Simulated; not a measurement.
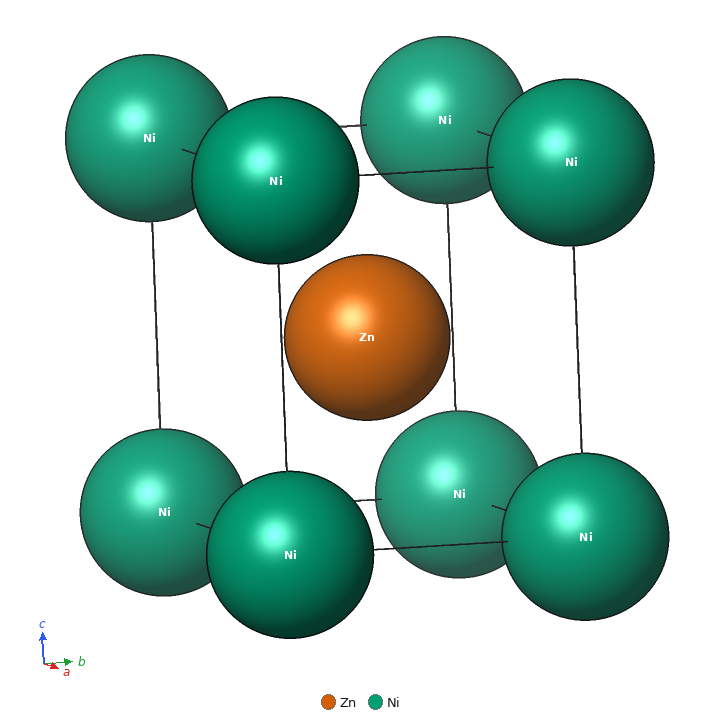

Spheres-only representation of a periodic structure, projected slightly off an axis. One conventional unit cell is framed, with atoms on its boundary repeated.

Cell parameters: a = 2.76 Å, b = 2.75 Å, c = 3.22 Å, α = 90.00°, β = 95.72°, γ = 90.00°.

### Count the atoms and give the formula.

ZnNi. The cell holds 1 Zn, 1 Ni, counting shared atoms by their share.

### Which of the 230 space groups is it?

P2/m (No. 10), with Zn on 1h and Ni on 1a.

The structure was taken from a structure as deposited in the Crystallography Open Database. The cell was then strained or its atoms displaced on purpose. A calculation with the program used it as input.

At this level of theory the run's own cell isn't at rest (stretched, at -6 GPa), so its distances can differ from those at equilibrium, the more so the softer the solid.

Cost: the r2SCAN single point behind this (2 atoms in its input) took 2.4 min (wall time) on one thread of Arm Neoverse V1, with a peak memory of 0.89 GiB. The host was shared with other jobs. The program was a development build.
